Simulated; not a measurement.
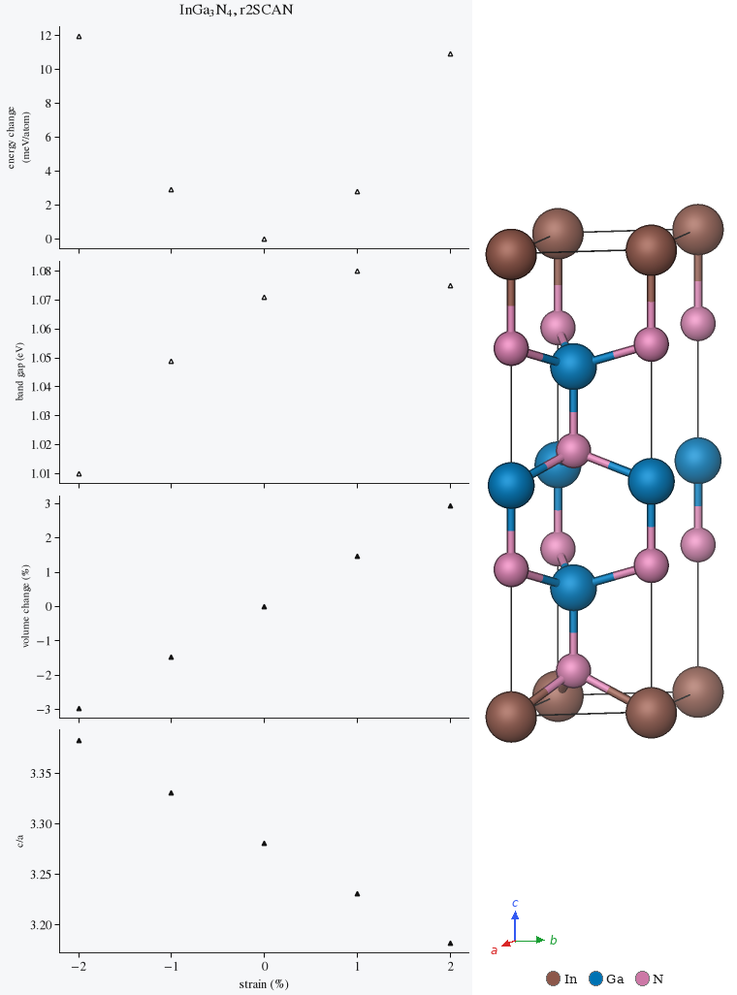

The picture above shows the energy change, band gap, volume change and c/a against strain for InGa₃N₄, space group P3m1 (No. 156). The cell is drawn beside the plot.

Cell as given: a = 3.267 Å, b = 3.267 Å, c = 10.719 Å, α = 90.00°, β = 90.00°, γ = 120.00°; 8 atoms.

Method: energy, stress and cell of a relaxed crystal along a series of strains, atoms and what the cell freedom names relaxed within the symmetry; plane waves with PAW datasets, Γ-centred k mesh; energies extrapolated to zero smearing. Level: r2SCAN, no spin polarisation.

| setting | value |
| --- | --- |
| wave cutoff | 500 eV |
| k mesh | 12×12×4 |
| occupations | Gaussian |
| smearing width | 0.02 eV |
| strain kind | biaxial in the ab plane |
| cell freedom | length and tilt of c free |

Question: Does the undistorted structure sit at the bottom of the curve?

Answer: Yes: the energy rises on both sides of the starting structure, which is therefore a minimum along this path.

Question: How does the band gap respond?

Answer: It stays open and runs from 1.010 eV at strain −2 % to 1.075 eV at 2 %, with its largest value, 1.080 eV, at 1 %.

The computed values:

| strain (%) | energy change (meV/atom) | band gap (eV) | volume change (%) | c/a |
| --- | --- | --- | --- | --- |
| −2 | 11.94 | 1.010 | −2.96 | 3.3830 |
| −1 | 2.91 | 1.049 | −1.48 | 3.3314 |
| 0 | 0.00 | 1.071 | 0.00 | 3.2810 |
| 1 | 2.81 | 1.080 | 1.47 | 3.2313 |
| 2 | 10.95 | 1.075 | 2.94 | 3.1826 |

Wall times with 8 atoms in the input: r2SCAN single point, 15 s; r2SCAN cell relaxation (4 runs), 89 s to 2.2 min each. They ran on 2 threads of virtual AMD Turin (Zen 5). Launch command: `dft run input.yaml --threads 2 --pin off --max-ram 5120MiB --backend cpu --events-out ev --progress --plain --runs-dir out`. Each time covers all that its run computed. The hosts were shared, so the times are rough. The program was a development build.
